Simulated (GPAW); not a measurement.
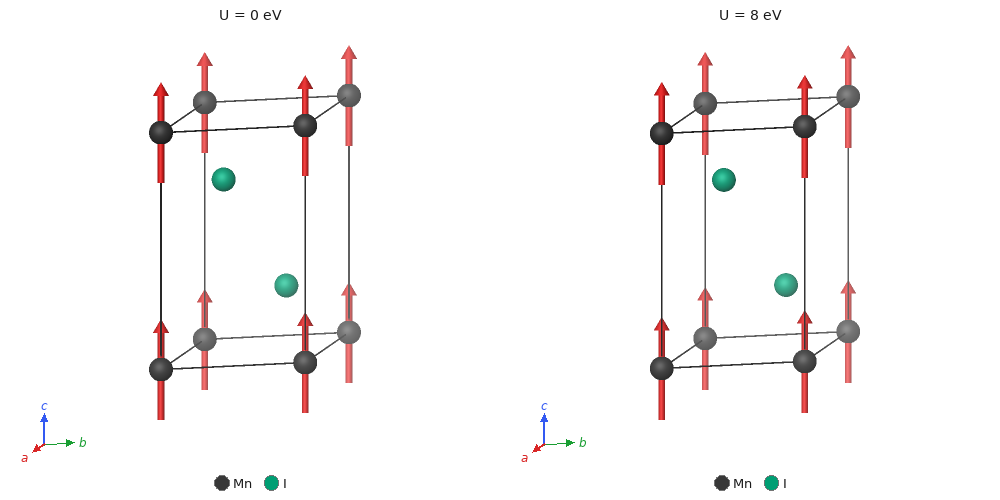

MnI₂, cadmium iodide (CdI₂, 1T) type, space group P-3m1 (No. 164), a = 4.160 Å, b = 4.160 Å, c = 6.820 Å, α = 90.00°, β = 90.00°, γ = 120.00°. The run's cell of 3 atoms at the smallest and the largest U, with site moments above 0.25 μB as arrows (red up, blue down). The cell is a structure as deposited in the Crystallography Open Database.

One fixed geometry was run with a growing Hubbard U on Mn d. Alike in all runs: GPAW 26.7.0; functional PBEsol; potentials PAW data sets generated in the run's folder for this functional; cutoff 600 eV; k mesh 6 × 6 × 3 on the run's cell of 3 atoms; occupations fermi-dirac, width 0.05 eV; collinear spin, ferromagnetic start; no spin-orbit coupling.

| U (eV) | gap (eV) | mean size of the moment on Mn (μB) | pressure (GPa) |
| --- | --- | --- | --- |
| 0 | 1.09 | 4.28 | -2.4 |
| 1 | ? | ? | ? |
| 2 | 1.97 | 4.41 | -1.6 |
| 3 | 2.34 | 4.46 | -1.2 |
| 4 | 2.66 | 4.51 | -0.9 |
| 6 | 2.92 | 4.58 | -0.3 |
| 8 | 3.00 | 4.63 | 0.1 |

> Fill in the row that is left out.

At U = 1 eV the run gave a gap of 1.56 eV, 4.35 μB on Mn and a pressure of -2.0 GPa. A straight line between the neighbouring rows gives 1.53 eV and 4.35 μB, which is close.

Total energies at different U can't be compared. Each run keeps the state that it reached from its start, which need not be the lowest. Gaps are the least found among the computed k-points, which can miss the band edges.

Caveat: a cell with one magnetic atom can't hold antiferromagnetic order, which such compounds often take; GGAs such as PBE, without a dispersion term, bind van der Waals layers too weakly, while LDA tends to overbind them; spin-orbit coupling is left out, which shifts the gaps of compounds of heavy elements.

Wall-clock times with 3 atoms in the input: PBEsol band structure, 3.9 min; PBEsol+U band structure (6 runs), 3.9 to 4 min each. They ran on one thread of Arm Neoverse V1. Each time covers all that its run computed. The hosts were shared with other jobs.
